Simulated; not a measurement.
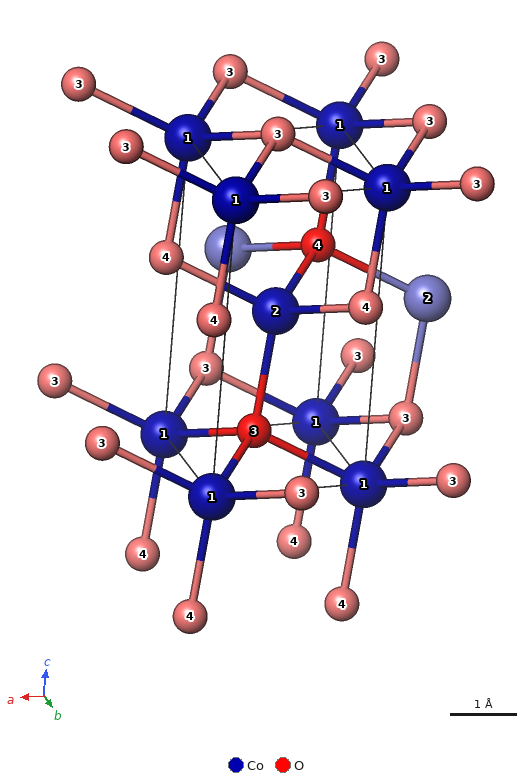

The input geometry (ball-and-stick view of the reduced cell, seen at an oblique angle; neighbours outside the cell are drawn fainter; atoms are numbered from 1 in the order of the input). Near neighbours in the crystal (not all of them lie inside the picture): Co has 4 O at 1.91 to 1.96 Å; O has 4 Co at 1.91 to 1.96 Å.

## CoO: single-point calculation

System: CoO (R3m, 4 atoms in the cell).
Method: DFT PBE, scalar-relativistic, plane waves, PAW, no spin polarisation.

The structure derives from a Materials Project entry. It belongs to a series of runs on one base structure; here: no spin polarisation. Figures and captions count atoms from 1; the log counts them from 0 in places.

Log
```
basis.fft_grid_basis auto: the FFT boxes are laid along the combinations [[1, -1, 0], [0, 1, 0], [0, -1, 1]] of the cell's own vectors, 3.204, 5.456 and 3.204 Å long. The dense box has 24×40×24 points. Along the cell's own vectors, as sized, it would have 40×40×40, 2.78 times as many. Of the 6 symmetry operations that the crystal satisfies within crystal.symmetry.tolerance (time reversal apart; of a slab, those that keep its plane) the dense box along the cell's own vectors carries 6, and the one as laid loses 4 of those. basis.fft_grid_basis: typed keeps the cell's own vectors: state it where this run's energies or levels are differenced outside the engine with another run's, or held beside a run that keeps those vectors. Those combinations have planes normal to reciprocal vector 3, as the cell's own vectors have. Each planar average written beside output.write_density, output.write_potential has a row for each plane of the box: 24. The volumetric files lie along those combinations, not along the cell's own vectors: a cube or XSF file states them, and fields.json those of NumPy files.
Engine: dft, x86_64-unknown-linux-gnu
Pseudopotentials: kind: paw
Pseudopotential: Co, paw, valence charge 17, recommended cutoff 420 eV (normal), Co.paw
Pseudopotential: O, paw, valence charge 6, recommended cutoff 420 eV (normal), O.paw
Functional definition: PBE
  parameter kappa = 0.804
  parameter beta = 0.06672455060314922
  exchange = pbe_x(kappa = kappa, mu = beta*pi^2/3)
  correlation = pbe_c(beta = beta)
Crystal: 4 atoms, lattice volume = 45.646 Å³
Basis set: ecut = 420 eV, 911 PW (Γ), FFT grids on a1−a2, a2, −a2+a3, exchange–correlation on 48×80×48 points (8 copies of the dense FFT grid, shifted against one another)
Bands: 28, of which v1, the nominal top of the filled ones, is band 23 counted from 1 (22 counted from 0)
Symmetry: 6 space group operations
Space group: R3m (ITA 160), of the structure as read, at distance tolerance 3.6e-5 Å
k-points: 189 of 1728 (time reversal used)
Non-local potential: Co, projectors of the file, l = 0: 3, l = 1: 2, l = 2: 3, l = 3: 1
Non-local potential: O, projectors of the file, l = 0: 2, l = 1: 2, l = 2: 1
PAW form: soft (Blöchl's): semilocal exchange-correlation on the pseudo side does not see the compensation charge
PAW one-centre angular grid: Co, 590 points (default); XC on 64 Gauss nodes
PAW one-centre angular grid: O, 110 points (default); XC on 64 Gauss nodes
Initial density: superposition of atomic densities (neutral atoms: chi_scale 0, normalization atom), corrected by the library's trained network
Initial wavefunctions: pseudopotential atomic-orbital guess
Functional: x = pbe(κ = 0.804, μ = 0.2195149727645171), c = pbe(β = 0.06672455060314922)
SCF iter   1: F=—  HF=-11384.079123 eV  |F-HF|=—  |Δ(HF+E_count)|=         —  Δρ=5.68e-3  dr2=3.43e-3  ethr=1.77e-3  ⟨swp⟩=5.4  Hψ=19768  notcnv=0
preconditioner: auto → LDOS  [metal: Δε(μ)=0.002 eV  Ē_g=7.906 eV  σ=0.010 eV  W_gap=0.09  n_scr=16 (ndim 8)  ℏωp=30.1 eV  f_vac=0.035  D(μ)=4.28/eV (n_scr^D=60)  β→1.0]
SCF iter   2: F=—  HF=-11384.080916 eV  |F-HF|=—  |Δ(HF+E_count)|=   1.79e-3  Δρ=3.35e-3  dr2=2.08e-3  ethr=7.45e-6  ⟨swp⟩=2.4  Hψ=12255  notcnv=0  defer=120
SCF iter   3: F=—  HF=-11384.080560 eV  |F-HF|=—  |Δ(HF+E_count)|=   3.56e-4  Δρ=2.52e-3  dr2=1.23e-3  ethr=4.52e-6  ⟨swp⟩=2.0  Hψ=10353  notcnv=0  defer=120
SCF iter   4: F=—  HF=-11384.080308 eV  |F-HF|=—  |Δ(HF+E_count)|=   2.52e-4  Δρ=1.22e-3  dr2=3.14e-4  ethr=2.68e-6  ⟨swp⟩=2.0  Hψ=6165  notcnv=0  defer=120
SCF iter   5: F=—  HF=-11384.080224 eV  |F-HF|=—  |Δ(HF+E_count)|=   8.40e-5  Δρ=3.44e-4  dr2=2.74e-5  ethr=6.83e-7  ⟨swp⟩=2.7  Hψ=9159  notcnv=0  defer=120
SCF iter   6: F=—  HF=-11384.080285 eV  |F-HF|=—  |Δ(HF+E_count)|=   6.10e-5  Δρ=5.06e-5  dr2=6.81e-7  ethr=5.95e-8  ⟨swp⟩=2.1  Hψ=6633  notcnv=0  defer=120
SCF iter   7: F=-11384.080285 eV  HF=-11384.080285 eV  |F-HF|=2.41e-8  |Δ(HF+E_count)|=   2.80e-7  Δρ=1.05e-5  dr2=1.55e-8  ethr=2.17e-10  ⟨swp⟩=8.4  Hψ=36387  notcnv=0
SCF 1 converged in 7 iterations: F = -11384.080285 eV  dr2 = 1.55e-8
  greatest PAW one-centre occupation: 1.001 electrons in one spin orbital (limit 2), on the Co atom at site 1 (counted from 0), in its partial waves of l = 1
SCF converged after 7 iterations
Free energy (F): -11384.080285 eV
Harris-Foulkes:  -11384.080285 eV  (|F-HF|=2.41e-8)
Internal energy: -11384.080075 eV  (E = F + TS)
E sigma→0 (E₀):  -11384.080180 eV
Entropy (-TS):   -0.000210 eV (-0.053 meV/atom)
Fermi energy:    11.215328 eV
--- Per-component energies (eV) ---
  E_band       = -731.734483
  E_kinetic    = 1239.014867
  E_local      = -7749.965835  (includes V_loc(G=0)·N_el)
  E_nonlocal   = 1022.337773
  E_hartree    = 3199.966629
  E_xc         = -457.303670
  E_vxc        = -587.665944  (∫ρ·V_xc dr)
  E_paw        = -3350.725140  (= ΣΔE_a)
  E_vpaw       = -1055.385810  (= ΣTr[D̂ρ^β])
  E_aug_tail   = 0.005129  (compensation charges beyond the density's cutoff)
  E_ewald      = -5287.409829
  E_smearing   = -0.000210  (= −TS)
  E_closure    = -0.000000  (closes the sum)
  Σ components = -11384.080285   (vs F -11384.080285, Δ=0.00e0)
--- Forces (eV/Å), atoms counted from 1 ---
  atom   1  Co    -0.00000000    -0.00000000     0.19497385
  atom   2  Co     0.00000000    -0.00000000     0.19179011
  atom   3  O      0.00000000     0.00000000    -0.19164454
  atom   4  O      0.00000000     0.00000000    -0.19516531
  max |Σ_I F_I| component: 4.59e-5 eV/Å
--- Stress (GPa, compression-positive) ---
      -15.153836       0.000000       0.000000
        0.000000     -15.153836      -0.000000
        0.000000      -0.000000     -12.629859
  P = ⅓ Tr σ = -14.3125 GPa (-143.125 kbar)
--- Band table (eV; the first three rows and the last of 189) ---
  k-point 0: bands = ["-83.8186", "-83.8166", "-47.2104", "-47.1847", "-47.1041", "-47.1041", "-47.0998", "-47.0998", "-9.1983", "-8.5513", "4.0340", "5.2082", "5.2805", "5.2805", "5.5772", "5.5772", "9.9394", "9.9394", "9.9880", "10.0933", "10.0933", "11.3330", "11.5182", "11.5182", "12.4105", "12.4105", "12.5068", "16.9029"]
  k-point 1: bands = ["-83.8185", "-83.8165", "-47.2099", "-47.1851", "-47.1051", "-47.1043", "-47.1010", "-47.1001", "-9.1622", "-8.5380", "4.0977", "5.1513", "5.2306", "5.2977", "5.5091", "5.5950", "9.9004", "9.9048", "9.9493", "10.0614", "10.1396", "11.4183", "11.5172", "11.5407", "12.3551", "12.3845", "12.4780", "17.1575"]
  k-point 2: bands = ["-83.8183", "-83.8164", "-47.2083", "-47.1861", "-47.1079", "-47.1048", "-47.1042", "-47.1011", "-9.0611", "-8.5032", "4.2745", "4.8595", "5.2732", "5.3271", "5.3454", "5.6391", "9.6875", "9.8157", "9.9814", "9.9920", "10.2437", "11.1849", "11.5009", "11.7619", "12.1931", "12.3071", "12.7090", "17.7943"]
  k-point 188: bands = ["-83.8181", "-83.8172", "-47.1983", "-47.1970", "-47.1023", "-47.1023", "-47.1016", "-47.1016", "-8.8809", "-8.8803", "4.4369", "4.4382", "5.4449", "5.4449", "5.4456", "5.4456", "9.8775", "9.8775", "9.8783", "9.8783", "11.1453", "11.1464", "12.0822", "12.0822", "12.0828", "12.0828", "13.8802", "13.8816"]
```

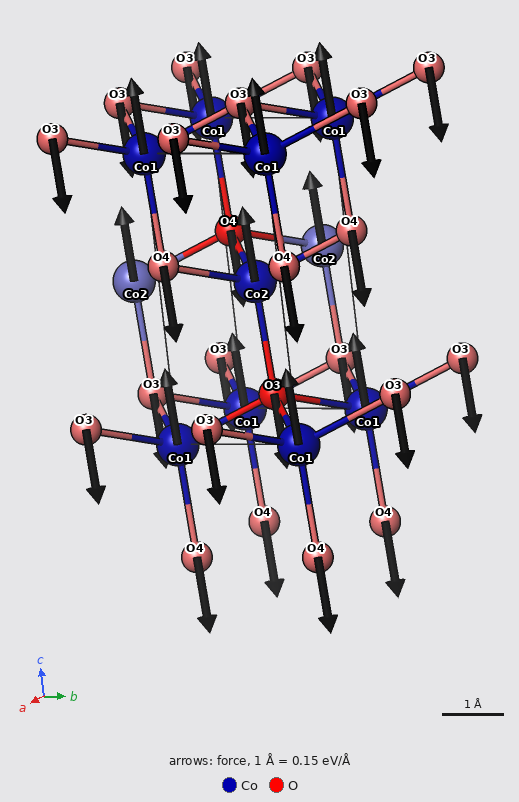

Forces on the atoms as black arrows (ball-and-stick view of the reduced cell, seen slightly off an axis; neighbours outside the cell are drawn fainter; atoms are numbered from 1 in the order of the input). The largest act on O4 (0.20 eV/Å); Co1, Co2 (0.19 eV/Å); O3 (0.19 eV/Å). The geometry is not a stationary point of this energy.

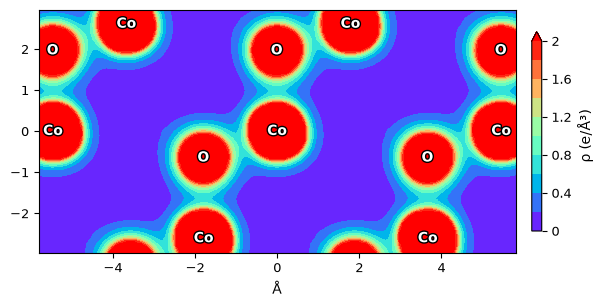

Valence charge density (pseudo) on the (011̄) plane of the calculation cell. Co–O (1.91 Å): the density is about 0.75 e/Å³ at the midpoint. Co–O (1.96 Å): the density is about 0.66 e/Å³ at the midpoint. Away from the nuclei the density in this plane falls to 0.03 e/Å³ at its lowest. In a PAW calculation such maps are meaningful between the atoms, not at the nuclei.

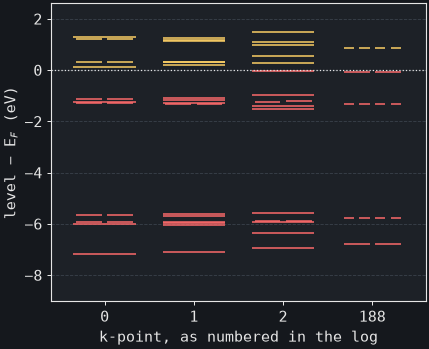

Kohn–Sham levels near the Fermi level (dotted) at the few k-points that the log prints; levels within 0.02 eV of each other stand side by side. The system is metallic on the full mesh.

The run was set up as follows.

Input file
```yaml
crystal:
  lattice:
    - [1.6022198417, 0.9250420569, 5.1329417806]
    - [-1.6022198417, 0.9250420569, 5.1329417806]
    - [0.0, -1.8500841138, 5.1329417806]
  atoms:
    - { symbol: Co, position: [0.99948773, 0.99948773, 0.99948773] }
    - { symbol: Co, position: [0.49949059, 0.49949059, 0.49949059] }
    - { symbol: O, position: [0.37549553, 0.37549553, 0.37549553] }
    - { symbol: O, position: [0.8755255, 0.8755255, 0.8755255] }
basis:
  ecutwfc: 420
kpoints:
  mp_grid: { grid: [12, 12, 12] }
hamiltonian:
  xc: pbe
scf:
  occupations: { method: gaussian, width: 0.01 }
  lower_state_search: "off"
output:
  forces: true
  stress: true
  eigenvalues: true
  write_density: true
  write_potential: true
  elf: true
  volumetric_format: npy
```

Launched with:
```bash
dft run input.yaml --threads 1 --pin off --max-ram 2560MiB --backend cpu --events-out ev --progress --plain --runs-dir out
```

Results in brief

| quantity | value |
| --- | --- |
| outcome | converged |
| space group (tolerance 0.01 Å) | R3m (160) |
| electrons treated | 46 |
| free energy | −11384.0803 eV |
| Fermi energy | 11.215 eV |
| gap on the k-point mesh | none (metallic) |
| pressure | −14.31 GPa |
| largest force (length of the vector) | 0.195 eV/Å |
| hardware | 1 thread of Intel Xeon @ 2.50GHz (Skylake/Cascade Lake), 32 GiB of memory available, shared host |
| wall time | 31 s |
| peak memory | 0.54 GiB |

Notes

The run has no spin polarisation, so a magnetic state may lie lower. The cell is under a tension of 14.3 GPa at this level, so it is not at its volume of zero pressure.
